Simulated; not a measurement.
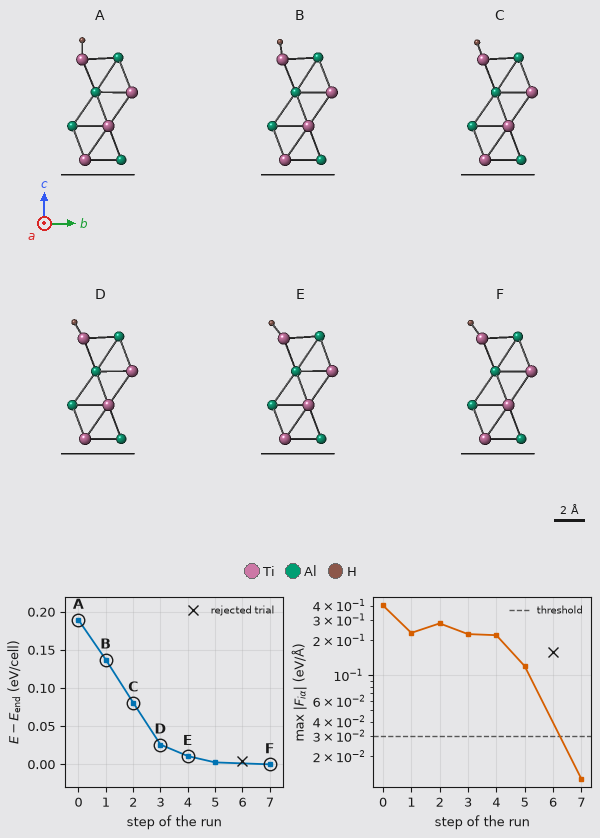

Frames of a constrained relaxation of a slab of composition Ti4Al4H (cut from the P4/mmm phase), marked on the history of the run. Style: ball-and-stick. Shown: the 3 × 1 repeat of the cell, outlined in the plane, without the vacuum, along the a axis.

Case: H put at a bridge Ti-Ti site. The slab is the (1 0 1) face of TiAl with H on it. 4 atoms are held fixed.

Level of theory: DFT PBEsol, scalar-relativistic, plane waves, PAW.

Input
```yaml
crystal:
  lattice:
    - [2.7951585985, 0.0, 0.0]
    - [0.0, 4.9116531041, 0.0]
    - [0.0, 0.0, 25.895185751]
  atoms:
    - { symbol: Ti, position: [0.0, 0.3238601685, 0.3282463421] }
    - { symbol: Al, position: [0.5, 0.8238601685, 0.3282463421] }
    - { symbol: Ti, position: [0.0, 0.6477203369, 0.4170039696] }
    - { symbol: Al, position: [0.5, 0.1477203369, 0.4170039696] }
    - { symbol: Ti, position: [0.0, 0.9714622164, 0.5052707184] }
    - { symbol: Al, position: [0.5, 0.4712922267, 0.5060950249] }
    - { symbol: Ti, position: [0.0, 0.2846919189, 0.5916210053] }
    - { symbol: Al, position: [0.5, 0.7827906297, 0.596752324] }
    - { symbol: H, position: [0.5, 0.2846919189, 0.6423206397] }
basis:
  ecutwfc: 420
kpoints:
  mp_grid: { grid: [10, 6, 1] }
hamiltonian:
  xc: pbesol
scf:
  occupations: { method: gaussian, width: 0.1 }
output:
  forces: true
  eigenvalues: true
relax:
  adjacent_minimum: "off"
  f_tol: 0.03
  max_steps: 70
  constraints: [{ sites: [0, 1, 2, 3] }]
efield:
  axis: 3
  dipole_correction: true
  ramp_width: 0.04
```

Command:
```bash
dft run input.yaml --threads 1 --pin off --max-ram 2560MiB --backend cpu --events-out ev --progress --plain --runs-dir out
```

What happens along the run?

Answer. After 6 accepted moves (7 points after the start) the energy has fallen by 0.190 eV per cell of the calculation. Largest force component left free by the constraints: 0.4 eV/Å at the start, 0.013 eV/Å at the end. The line search rejected the trial step at point 6 of the run, counted from 0. The atom that moves furthest is H9 (0.82 Å at 73° to the normal (−c side)). Largest moves by element: H 0.82 Å, Ti 0.04 Å, Al 0.03 Å. The lattice vectors keep their values. Among the contacts that change: Al8–H9 2.733 → 1.947 Å, Al4–Al6 2.801 → 2.776 Å, Al4–Ti5 2.816 → 2.834 Å, Ti7–Al8 2.821 → 2.805 Å. From step 0 to 1: H9 moves most (0.19 Å), energy −52.1 meV per cell of the calculation. From step 1 to 2: H9 moves most (0.20 Å), energy −56.3 meV per cell of the calculation. From step 2 to 3: H9 moves most (0.20 Å), energy −55.2 meV per cell of the calculation. From step 3 to 4: H9 moves most (0.20 Å), energy −15.1 meV per cell of the calculation. From step 4 to 7: Al8 moves most (0.13 Å), energy −10.8 meV per cell of the calculation.

```
step  E − E(0), meV/atom  largest force component, eV/Å      note
   0                0.00                         0.4011          
   1               -5.79                         0.2326          
   2              -12.05                         0.2808          
   3              -18.18                         0.2270          
   4              -19.86                         0.2222          
   5              -20.78                         0.1203          
   6              -20.58                         0.1583  rejected
   7              -21.06                         0.0128
```

Limits of the set-up: the periodic images lie only 2.8 Å apart, so the values are limited by the cell's size.

The PBEsol relaxation behind this (9 atoms in its input) needed 2 min of wall time on one thread of Intel Xeon 6975P-C (Granite Rapids), with a peak memory of 0.69 GiB. The host was shared, and the program was a development build.
